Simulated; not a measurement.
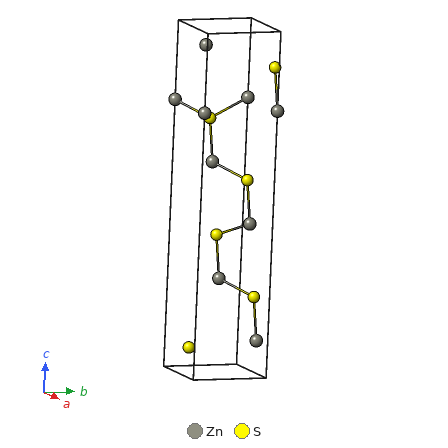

System: ZnS, space group R3m (No. 160). The picture shows the cell.

The given structure:
```
CELL_PARAMETERS angstrom
-3.84620 0.00000 0.00000
-1.92310 -3.33091 0.00000
-1.92310 -1.11030 18.89858
ATOMIC_POSITIONS crystal
Zn 0.00002 0.00002 0.77065
Zn 0.50002 0.50002 0.27065
Zn 0.38887 0.38887 0.60408
Zn 0.88887 0.88887 0.10408
Zn 0.27773 0.27773 0.93750
Zn 0.77773 0.77773 0.43750
S 0.45835 0.45835 0.39564
S 0.95835 0.95835 0.89564
S 0.23607 0.23607 0.06248
S 0.73607 0.73607 0.56248
S 0.34729 0.34729 0.72884
S 0.84729 0.84729 0.22884
```

Calculation: rigid slide of a crystal across a plane by tilting cell vector c, one fault a cell, unrelaxed, by plane-wave density functional theory with PAW datasets, free energies less that of the undisturbed cell; scalar-relativistic. Level: PBE, no spin polarisation.

```
          setting                                       value
      wave cutoff                                      420 eV
           k mesh                                       8×8×2
      occupations                                    Gaussian
   smearing width                                     0.05 eV
          k shift                      (0, 0, 0) (mesh steps)
            start                                     relaxed
height of the cut               0 (fraction of cell vector c)
      slip vector  (1, 1) (multiples of cell vectors a and b)
```

Describe the result: the fault energy and shear traction against slip. The slip takes the values 0.0000, 0.0833, 0.1667, 0.2500, 0.3333, 0.4167, 0.5000, 0.5833, 0.6667, 0.7500, 0.8333, 0.9167.

The highest fault energy among the points, a lower bound to the barrier to rigid slip along this vector, is 1290 mJ/m² at slip 0.667; a local minimum of 871 mJ/m² at slip 0.417 lies on this line, which needn't make it a metastable fault. The shear traction goes from 0.00 GPa at slip 0.0000 to −4.89 GPa at 0.9167, not monotonically, with a high of 6.93 GPa at 0.1667 and a low of −9.44 GPa at 0.8333. The spacing at cut is 2.36 Å.

```tsv
slip (fraction of the slip vector)	fault energy (mJ/m²)	shear traction (GPa)
0.0000	0.0	0.00
0.0833	115.9	4.17
0.1667	440.6	6.93
0.2500	785.0	4.55
0.3333	902.2	0.00
0.4167	871.2	-0.27
0.5000	932.5	2.64
0.5833	1140.3	4.24
0.6667	1292.2	0.00
0.7500	1062.3	-7.93
0.8333	541.3	-9.44
0.9167	129.6	-4.89
```

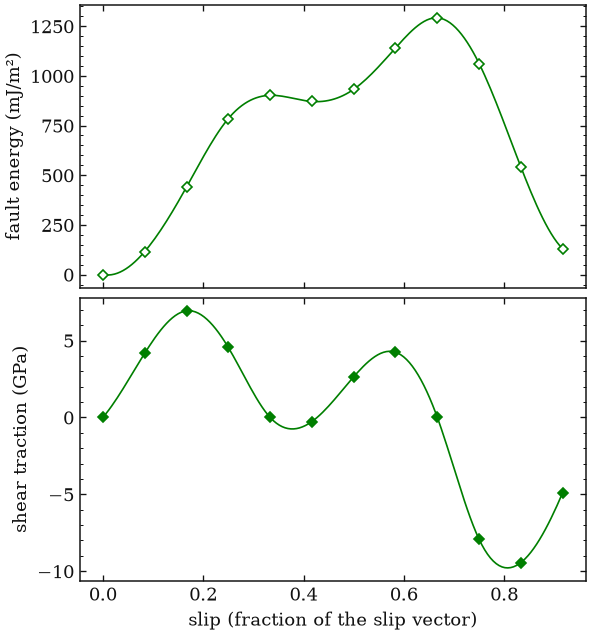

Cost: 12 of the runs behind this (PBE single point; inputs of 12 atoms) took 25 to 33 s of wall time each (median 27 s), on 2 threads of Intel Xeon Platinum 8259CL (Skylake/Cascade Lake). Launch command: `dft run input.yaml --threads 2 --pin off --max-ram 5120MiB --backend cpu --events-out ev --progress --plain --runs-dir out`. The hosts were shared with other jobs. The program was a development build.
